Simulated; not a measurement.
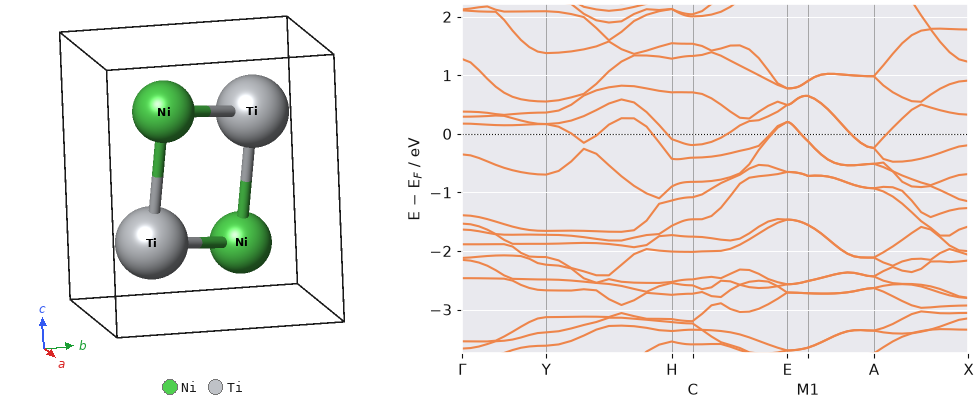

What does this figure show?

Band structure of TiNi, space group P2_1/m, 4 atoms in the cell (a = 2.88 Å, b = 4.11 Å, c = 4.67 Å, α = 90.00°, β = 97.94°, γ = 90.00°), beside the structure. LDA, all-electron LAPW, collinear spin, ferromagnetic start that ends with little or no moment, no spin-orbit coupling, 9×7×6 k mesh, Fermi-Dirac smearing of 0.05 eV. Energies are counted from the Fermi level. The path runs straight from each named point to the next.

A metal: 4 bands cross the Fermi level along this path. At Y the nearest levels lie 0.70 eV below and 0.17 eV above the Fermi level.

The k mesh is thin for a metal, so its Fermi level is uncertain. The cell is at −11 GPa in this functional. Bands are joined in order of energy, so crossings between the computed points show as kinks or gaps. In reduced coordinates of the cell that was run, Y is (0, 0, 0.5), H is (−0.466, 0, 0.604), C is (−0.5, 0, 0.5), E is (−0.5, 0.5, 0.5), M1 is (−0.534, 0.5, 0.396), A is (−0.5, 0.5, 0) and X is (−0.5, 0, 0).

The LDA band structure behind this (4 atoms in its input) took 42 s (wall time) on 4 threads of Arm Neoverse V2, with a peak memory of 1.2 GiB. Command: `dft run input.yaml --threads 4 --pin off --max-ram 12288MiB --backend cpu --events-out ev --progress --plain --runs-dir out`. The host was shared with other jobs. The program was a development build.
